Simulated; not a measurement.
# Geometry relaxation, with input and output: Zr12CCl4O24 (part 2 of 4)

The same run, continued: Zr12CCl4O24 (slab, 41 atoms in the cell); DFT PBE+D3(BJ), scalar-relativistic, plane waves, PAW, no spin polarisation; cutoff 420 eV, 3×3×1 k-mesh, Gaussian smearing of 0.05 eV. The structure derives from an entry of the Crystallography Open Database. The input holds or restrains some coordinates. Forces given for the steps count only the free coordinates. It belongs to a series of runs on one base structure; here: 1 CCl4 a cell, donor, over a bridge O-O site.

**Log, continued**
```
relax step  22: F+E_penalty+E_count = -68458.68854080 eV  Δ(F+E_penalty+E_count) = -5.741e-3 eV  max|allowed force component| = 1.163e-1 eV/Å  Δτ_max = 0.1924 Å  (7 SCF iters, dr2 threshold 2.47e-6 eV, accepted)
SCF 23 converged in 6 iterations: F = -68458.697484 eV  dr2 = 7.64e-6
relax step  23: F+E_penalty+E_count = -68458.69748365 eV  Δ(F+E_penalty+E_count) = -8.943e-3 eV  max|allowed force component| = 1.638e-1 eV/Å  Δτ_max = 0.1947 Å  (6 SCF iters, dr2 threshold 9.22e-6 eV, accepted)
SCF 24 converged in 5 iterations: F = -68458.703509 eV  dr2 = 2.16e-5
relax step  24: F+E_penalty+E_count = -68458.70350901 eV  Δ(F+E_penalty+E_count) = -6.025e-3 eV  max|allowed force component| = 2.603e-1 eV/Å  Δτ_max = 0.1988 Å  (5 SCF iters, dr2 threshold 2.68e-5 eV, accepted)
SCF 25 converged in 5 iterations: F = -68458.709714 eV  dr2 = 2.22e-5
relax step  25: F+E_penalty+E_count = -68458.70971379 eV  Δ(F+E_penalty+E_count) = -6.205e-3 eV  max|allowed force component| = 3.354e-1 eV/Å  Δτ_max = 0.1951 Å  (5 SCF iters, dr2 threshold 6.78e-5 eV, accepted)
SCF 26 converged in 5 iterations: F = -68458.719152 eV  dr2 = 4.82e-5
relax step  26: F+E_penalty+E_count = -68458.71915246 eV  Δ(F+E_penalty+E_count) = -9.439e-3 eV  max|allowed force component| = 3.760e-1 eV/Å  Δτ_max = 0.1951 Å  (5 SCF iters, dr2 threshold 1.00e-4 eV, accepted)
SCF 27 converged in 6 iterations: F = -68458.741774 eV  dr2 = 7.73e-6
relax step  27: F+E_penalty+E_count = -68458.74177363 eV  Δ(F+E_penalty+E_count) = -2.262e-2 eV  max|allowed force component| = 1.346e-1 eV/Å  Δτ_max = 0.2000 Å  (6 SCF iters, dr2 threshold 1.00e-4 eV, accepted)
SCF 28 converged in 7 iterations: F = -68458.756537 eV  dr2 = 7.49e-7
relax step  28: F+E_penalty+E_count = -68458.75653706 eV  Δ(F+E_penalty+E_count) = -1.476e-2 eV  max|allowed force component| = 1.019e-1 eV/Å  Δτ_max = 0.2000 Å  (7 SCF iters, dr2 threshold 2.32e-6 eV, accepted)
SCF 29 converged in 8 iterations: F = -68458.769649 eV  dr2 = 5.88e-8
relax step  29: F+E_penalty+E_count = -68458.76964883 eV  Δ(F+E_penalty+E_count) = -1.311e-2 eV  max|allowed force component| = 1.104e-1 eV/Å  Δτ_max = 0.1914 Å  (8 SCF iters, accepted)
SCF 30 converged in 7 iterations: F = -68458.781463 eV  dr2 = 1.68e-6
relax step  30: F+E_penalty+E_count = -68458.78146258 eV  Δ(F+E_penalty+E_count) = -1.181e-2 eV  max|allowed force component| = 1.547e-1 eV/Å  Δτ_max = 0.1953 Å  (7 SCF iters, dr2 threshold 6.98e-6 eV, accepted)
SCF 31 converged in 6 iterations: F = -68458.796222 eV  dr2 = 9.26e-6
relax step  31: F+E_penalty+E_count = -68458.79622185 eV  Δ(F+E_penalty+E_count) = -1.476e-2 eV  max|allowed force component| = 1.621e-1 eV/Å  Δτ_max = 0.1978 Å  (6 SCF iters, dr2 threshold 2.39e-5 eV, accepted)
SCF 32 converged in 6 iterations: F = -68458.808539 eV  dr2 = 7.04e-6
relax step  32: F+E_penalty+E_count = -68458.80853945 eV  Δ(F+E_penalty+E_count) = -1.232e-2 eV  max|allowed force component| = 1.665e-1 eV/Å  Δτ_max = 0.1957 Å  (6 SCF iters, dr2 threshold 2.63e-5 eV, accepted)
SCF 33 converged in 6 iterations: F = -68458.819061 eV  dr2 = 9.69e-6
relax step  33: F+E_penalty+E_count = -68458.81906102 eV  Δ(F+E_penalty+E_count) = -1.052e-2 eV  max|allowed force component| = 4.264e-2 eV/Å  Δτ_max = 0.2000 Å  (6 SCF iters, dr2 threshold 2.77e-5 eV, accepted)
SCF 34 converged in 8 iterations: F = -68458.823008 eV  dr2 = 8.62e-8
relax step  34: F+E_penalty+E_count = -68458.82300821 eV  Δ(F+E_penalty+E_count) = -3.947e-3 eV  max|allowed force component| = 1.004e-1 eV/Å  Δτ_max = 0.1951 Å  (8 SCF iters, accepted)
SCF 35 converged in 8 iterations: F = -68458.822203 eV  dr2 = 7.74e-8
relax step  35: F+E_penalty+E_count = -68458.82220261 eV  Δ(F+E_penalty+E_count) = +8.056e-4 eV  max|allowed force component| = 1.196e-1 eV/Å  Δτ_max = 0.1320 Å  (8 SCF iters, rejected (line search))
SCF 36 converged in 8 iterations: F = -68458.825835 eV  dr2 = 5.42e-8
relax step  36: F+E_penalty+E_count = -68458.82583516 eV  Δ(F+E_penalty+E_count) = -2.827e-3 eV  max|allowed force component| = 4.939e-2 eV/Å  Δτ_max = 0.0656 Å  (8 SCF iters, accepted)
SCF 37 converged in 8 iterations: F = -68458.826458 eV  dr2 = 3.12e-8
relax step  37: F+E_penalty+E_count = -68458.82645772 eV  Δ(F+E_penalty+E_count) = -6.226e-4 eV  max|allowed force component| = 4.245e-2 eV/Å  Δτ_max = 0.0825 Å  (8 SCF iters, accepted)
SCF 38 converged in 8 iterations: F = -68458.826770 eV  dr2 = 9.88e-9
relax step  38: F+E_penalty+E_count = -68458.82677037 eV  Δ(F+E_penalty+E_count) = -3.127e-4 eV  max|allowed force component| = 4.231e-2 eV/Å  Δτ_max = 0.0461 Å  (8 SCF iters, accepted)
SCF iter   1: F=—  HF=-68458.826800 eV  |F-HF|=—  |Δ(HF+E_count)|=         —  Δρ=2.85e-4  dr2=4.40e-4  ethr=1.31e-6  p=-0.046 e·Å  D=-6.67e-3 V/Å  ΔV_dip=0.18 eV  dr2_dipole=5.91e-6  V_vac-E_F(+/−)=4.72/4.53 eV  ⟨swp⟩=3.0  Hψ=2006  notcnv=0  defer=44
efield: sawtooth ramp at fractional position 0.9862 (handed on by an earlier solve), width 0.0400; the density the first Hamiltonian is built on has a dipole p = -0.046 e·Å; the dipole correction subtracts the counter field D = -6.67e-3 V/Å, which shifts the + side's vacuum level by +0.18 eV against the − side's; the planar-averaged density in the ramp window peaks in size at 3.2e-6 e/Å³
preconditioner: auto → Resta (q_TF=auto, 2.176 Å⁻¹)  ε∞=2.3  [insulator: Δε(μ)=3.554 eV  Ē_g=15.662 eV  σ=0.050 eV  W_gap=1.00  n_scr=228 (ndim 8)  ℏωp=18.1 eV  f_vac=0.558  D(μ)=0.00/eV (n_scr^D=0)  ε∞_Penn≈2.3  vacuum switching on, ρ_ref=1.8e-2 e/Å³]
SCF iter   2: F=—  HF=-68458.826728 eV  |F-HF|=—  |Δ(HF+E_count)|=   7.19e-5  Δρ=1.37e-4  dr2=8.20e-5  ethr=1.37e-7  p=-0.044 e·Å  D=-6.46e-3 V/Å  ΔV_dip=0.18 eV  dr2_dipole=7.57e-7  V_vac-E_F(+/−)=4.72/4.54 eV  ⟨swp⟩=2.0  Hψ=1513  notcnv=0  defer=46
SCF iter   3: F=—  HF=-68458.827010 eV  |F-HF|=—  |Δ(HF+E_count)|=   2.83e-4  Δρ=4.74e-5  dr2=2.92e-5  ethr=2.56e-8  p=-0.045 e·Å  D=-6.62e-3 V/Å  ΔV_dip=0.18 eV  dr2_dipole=2.98e-6  V_vac-E_F(+/−)=4.72/4.54 eV  ⟨swp⟩=2.0  Hψ=1548  notcnv=0  defer=46
SCF iter   4: F=—  HF=-68458.827008 eV  |F-HF|=—  |Δ(HF+E_count)|=   2.77e-6  Δρ=1.99e-5  dr2=4.58e-6  ethr=9.13e-9  p=-0.044 e·Å  D=-6.46e-3 V/Å  ΔV_dip=0.18 eV  dr2_dipole=2.23e-7  V_vac-E_F(+/−)=4.72/4.54 eV  ⟨swp⟩=2.0  Hψ=1288  notcnv=0  defer=46
SCF iter   5: F=—  HF=-68458.827007 eV  |F-HF|=—  |Δ(HF+E_count)|=   5.39e-7  Δρ=5.39e-6  dr2=2.82e-7  ethr=1.43e-9  p=-0.045 e·Å  D=-6.49e-3 V/Å  ΔV_dip=0.18 eV  dr2_dipole=2.55e-9  V_vac-E_F(+/−)=4.72/4.54 eV  ⟨swp⟩=3.0  Hψ=1548  notcnv=0  defer=46
SCF iter   6: F=-68458.827007 eV  HF=-68458.827007 eV  |F-HF|=2.37e-9  |Δ(HF+E_count)|=   3.11e-8  Δρ=2.09e-6  dr2=3.75e-8  ethr=3.13e-11  p=-0.045 e·Å  D=-6.50e-3 V/Å  ΔV_dip=0.18 eV  dr2_dipole=3.50e-10  V_vac-E_F(+/−)=4.72/4.54 eV  ⟨swp⟩=16.6  Hψ=8466  notcnv=0
SCF 39 converged in 6 iterations: F = -68458.827007 eV  dr2 = 3.75e-8
relax step  39: F+E_penalty+E_count = -68458.82700706 eV  Δ(F+E_penalty+E_count) = -2.367e-4 eV  max|allowed force component| = 3.761e-2 eV/Å  Δτ_max = 0.0074 Å  (6 SCF iters, accepted)
```

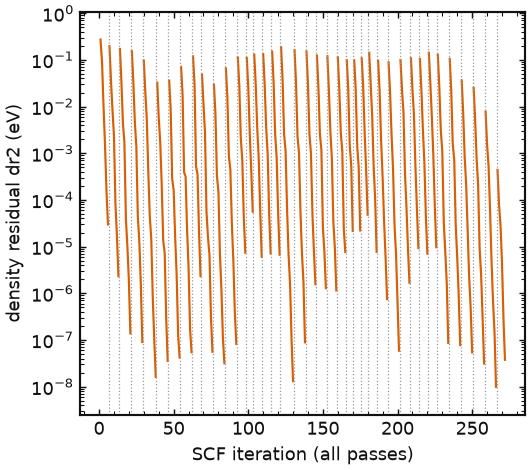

Fig. 1: Convergence of the self-consistent field: density residual dr2 against the SCF iteration. The dotted lines part the SCF passes of the relaxation: geometry steps, rejected trials and re-solves on a re-selected basis. The 39 passes take 5 to 9 iterations each, 272 in all.

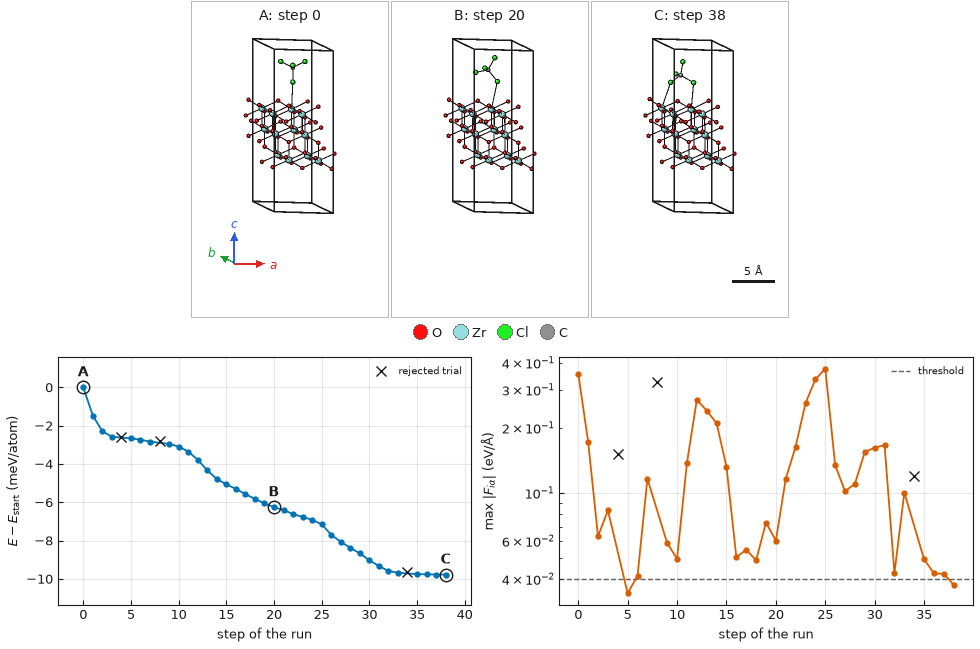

Fig. 2: Frames of the restrained relaxation (ball-and-stick view of the cell of the calculation, with the vacuum cut short (origin shifted), with bonded neighbours outside it, seen slightly off an axis) above the curves, on which the letters mark them (the first geometry is step 0 here and step 1 in the log).

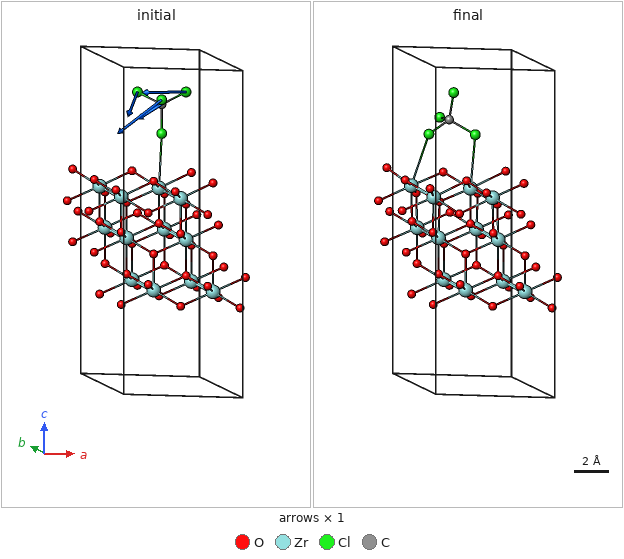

Fig. 3: Before (left) and after (right) the restrained relaxation, at one scale (ball-and-stick view of the cell of the calculation, with the vacuum cut short (origin shifted), with bonded neighbours outside it, seen slightly off an axis). The blue arrows give the displacements, at true length. Cl41 moves most: 3.44 Å. Largest moves by element: Cl 3.44 Å, C 1.73 Å, O 0.16 Å, Zr 0.06 Å. The cell doesn't change. Distances before and after: Zr32–Cl41 6.736 → 3.604 Å, Zr30–O34 2.225 → 2.413 Å, O26–Zr29 2.205 → 2.321 Å, Zr32–O34 2.225 → 2.112 Å. Among the angles that change: Zr30–Cl40–C38 161.6° → 114.9°, Zr30–O34–Zr31 107.9° → 102.7°, Zr30–O26–Zr31 109.4° → 114.3°. After 38 geometry steps the energy has fallen by 9.8 meV per atom. The largest force component goes from 0.36 to 0.038 eV/Å. The line search rejected the trial steps at points 4, 8, 34 (counted from 0) and went back. (Atoms are counted from 1 in the order of the input.)

```
WARN: The output density's exchange-correlation potential varies sharply where the density is thin. Do not read a vacuum level from v_tot or v_xc, or from such a field of the output density. On a cell that repeats whose density bears no net charge and no dipole along the vacuum's axis use v_es (v_loc + v_h of the components); under efield.dipole_correction with no amplitude use v_es + v_field, which holds any external_charges[].barrier, or the levels of the report's work_function block, which leave it out; under a non-zero efield.amplitude the vacuum is tilted and has no level; on a cell that repeats and bears such a dipole with no correction it is tilted too, and efield.dipole_correction with no amplitude gives each side of its ramp a level where efield: is served; in a cell that repeats whose density bears a net charge (total_charge, or a fill off its count) it is curved and has none; of a slab under crystal.periodic whose density bears no net charge use v_es, which has a level on each side, short of where the two are joined; of another it falls or rises all the way out and has none; of a slab beside external_charges read slab_vacuum_level instead, which it has where they leave it neutral. The grid or the basis barely resolves most such structure, and the values can differ between equally converged runs; as a rule a tighter scf.convergence.dr2_threshold does not remove it. Where the density itself ripples (under the LDA too) a higher basis.ecutwfc lessens it. The files hold the spikes' plane waves up to the density's cutoff. Files: v_tot_of_output_density and the like, and their columns of v_z.tsv (output.write_potential); v_xc_of_output_density and the like, and their columns of v_comp_z.tsv (output.write_potential_components). Measured: with its Gaussian average of σ = 0.25 Å subtracted twice, the exchange-correlation potential is over 0.1 eV at 2136 of the grid points where the equally averaged density (valence and model cores) is under 1e-3 e/Å³, and 1.24 eV at the most among them, at an averaged density of 7.5e-4 e/Å³. The input density's (outcome.potential() and, of a run that writes arrays, v_tot and v_xc) is over 0.1 eV, so measured, at 2103 points of its own thin density, 1.24 eV at the most. See output.write_potential in the manual, Limitations
SCF converged after 6 iterations
Free energy (F): -68458.827007 eV
Harris-Foulkes:  -68458.827007 eV  (|F-HF|=2.37e-9)
Internal energy: -68458.827007 eV  (E = F + TS)
E sigma→0 (E₀):  -68458.827007 eV
Fermi energy:    2.002860 eV
Dipole field:    D = -0.006488 V/Å  (p = -0.044551 e·Å, saw-weighted, corrected)
Work function:   Φ+ = 4.7180 eV   Φ− = 4.5382 eV
Levels:          The Fermi level and band energies are counted from a zero that moves with the ramp; work functions are not
--- Per-component energies (eV) ---
  E_band       = -4300.127590
  E_kinetic    = 8941.327208
  E_local      = -380104.726657  (includes V_loc(G=0)·N_el)
  E_nonlocal   = 2195.939641
  E_hartree    = 185789.624591
  E_xc         = -4204.624111
  E_vxc        = -5120.383360  (∫ρ·V_xc dr)
  E_paw        = -41957.760195  (= ΣΔE_a)
  E_vpaw       = -1788.116624  (= ΣTr[D̂ρ^β])
  E_aug_tail   = 0.060073  (compensation charges beyond the density's cutoff)
  E_efield     = 0.000145  (sawtooth field / dipole correction)
  E_vefield    = -3.473575  (∫n·V_field dr)
  E_ewald      = 160889.328717
  E_disp       = -7.996418  (pairwise vdW)
  E_smearing   = -0.000000  (= −TS)
  E_closure    = 0.000000  (closes the sum)
  Σ components = -68458.827007   (vs F -68458.827007, Δ=0.00e0)
--- Forces (eV/Å), atoms counted from 1 ---
  atom   1  O      0.00940460     0.00117956    -0.67423630
  atom   2  O      0.00248389     0.00530209    -0.66814333
  atom   3  O     -0.00841768    -0.00118239    -0.66717773
  atom   4  O     -0.00145836    -0.00517873    -0.67743693
  atom   5  Zr    -0.03271674    -0.00614054     0.82544200
  atom   6  Zr    -0.01678739    -0.02135392     0.89069348
  atom   7  Zr     0.03018647     0.01366563     0.86869551
  atom   8  Zr     0.01572025     0.01421879     0.84259277
  atom   9  O     -0.02647084     0.00313542     0.12444289
  atom  10  O      0.01886270    -0.00730314     0.34208550
  atom  11  O      0.02986185    -0.02243475     0.32605518
  atom  12  O     -0.01875490     0.02714482     0.22600513
  atom  13  O      0.26204663    -0.20391432    -0.32471895
  atom  14  O     -0.23092853     0.22564733    -0.55174294
  atom  15  O     -0.25029228     0.06852763    -0.65713283
  atom  16  O      0.21686712    -0.09355400    -0.23347101
  atom  17  Zr    -0.00106464     0.00050316     0.00475927
  atom  18  Zr     0.00172130     0.00137871     0.00453273
  atom  19  Zr     0.00115549    -0.00295226     0.00138035
  atom  20  Zr    -0.00213228     0.00244846     0.00540990
  atom  21  O     -0.00264061    -0.00305514    -0.00892824
  atom  22  O     -0.00148127     0.00035628    -0.00027228
  atom  23  O      0.00270147     0.00027708    -0.00668022
  atom  24  O      0.00067488     0.00172788    -0.00418512
  atom  25  O      0.00460267    -0.00296722    -0.00440948
  atom  26  O     -0.00184788     0.00183297    -0.00739440
  atom  27  O     -0.01108730    -0.00127450    -0.00178543
  atom  28  O     -0.00215749    -0.00676158     0.00008319
  atom  29  Zr     0.00245075     0.00811354     0.01040525
  atom  30  Zr     0.00605713     0.00183281     0.00882736
  atom  31  Zr     0.00021263     0.00450721     0.00787130
  atom  32  Zr     0.00249312    -0.00064835     0.00018542
  atom  33  O      0.00121219     0.00289917     0.00182391
  atom  34  O     -0.00667598    -0.00658335    -0.00092479
  atom  35  O     -0.00022810     0.00526290    -0.00223039
  atom  36  O      0.00278948    -0.00676458    -0.00162707
  atom  37  Cl    -0.00089606    -0.00054550    -0.00178546
  atom  38  C      0.03761342     0.00493670    -0.00622866
  atom  39  Cl    -0.00260776     0.00704892    -0.00181564
  atom  40  Cl    -0.02308118    -0.00004473     0.01595671
  atom  41  Cl    -0.00751802    -0.00931610    -0.00505956
  max |Σ_I F_I| component: 1.39e-4 eV/Å
--- Band table (eV; the first three rows and the last of 5) ---
```

Cost: a run of the PBE+D3(BJ) relaxation behind this (41 atoms in its input) took 43 min of wall time on 4 threads of Arm Neoverse V1, with a peak memory of 4.7 GiB. Command: `dft run input.yaml --threads 4 --pin off --max-ram 10240MiB --backend cpu --events-out ev --progress --plain --runs-dir out`. The host was shared with other jobs. The program was a development build.
